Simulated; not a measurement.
```cif
data_structure
_symmetry_space_group_name_H-M 'P 1'
_symmetry_Int_Tables_number 1
_cell_length_a 4.1913
_cell_length_b 4.1913
_cell_length_c 4.1913
_cell_angle_alpha 90.000
_cell_angle_beta 90.000
_cell_angle_gamma 90.000
_cell_volume 73.63
loop_
_atom_site_label
_atom_site_type_symbol
_atom_site_fract_x
_atom_site_fract_y
_atom_site_fract_z
_atom_site_occupancy
Ba1 Ba 0.00000 0.00000 0.00000 1
Zr1 Zr 0.50000 0.50000 0.50000 1
O1 O 0.50000 0.50000 0.00000 1
O2 O 0.50000 0.00000 0.50000 1
O3 O 0.00000 0.50000 0.50000 1
```

Space group Pm-3m; computed pressure about 8 GPa in this cell.

These are results of an electronic-structure code, Kohn-Sham DFT of a periodic cell, RPBE, built-in PAW, not measurements.

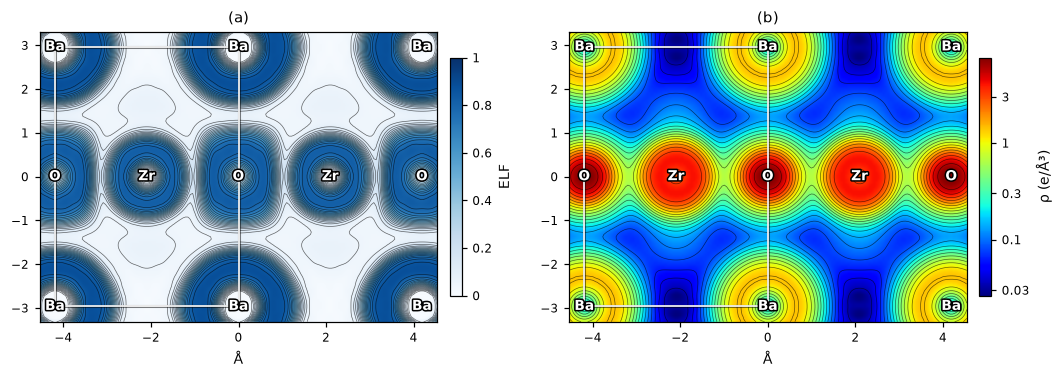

BaZrO₃. (a) electron localisation function; (b) valence charge density (pseudo) on the (101) plane of the conventional cell.

**What do the fields say about this system?**

- The section cuts through Ba, Zr and O sites.
- Zr–O (2.10 Å): ρ is about 0.68 e/Å³ halfway; the ELF peaks at about 0.85 in the valence shell of O, 0.6 Å from its nucleus, and drops to about 0.20 between the two atoms: no localised pair shows between them.
- Ba–O (2.96 Å): ρ is about 0.15 e/Å³ halfway; the ELF is about 0.10 at the midpoint; a closed-shell, largely ionic contact.
- Between the atoms the lowest density in this plane is 0.03 e/Å³.
- The features right at Ba and Zr lie inside the PAW spheres, where the map follows smoothed inner orbitals and isn't to be read closely.

**Metal or insulator at this level of theory?**

It is gapped, with a Kohn–Sham gap of 3.3 eV on the k-point mesh (the band edges may lie off the mesh, which would make the gap smaller).

Run time: the RPBE band structure behind this (5 atoms in its input) took 2.5 s on 2 threads of Intel Xeon Platinum 8488C (Sapphire Rapids), with a peak memory of 0.47 GiB. Command: `dft run input.yaml --threads 2 --pin off --max-ram 5632MiB --backend cpu --events-out ev --progress --plain --runs-dir out`. The host was shared, and the program was a development build.
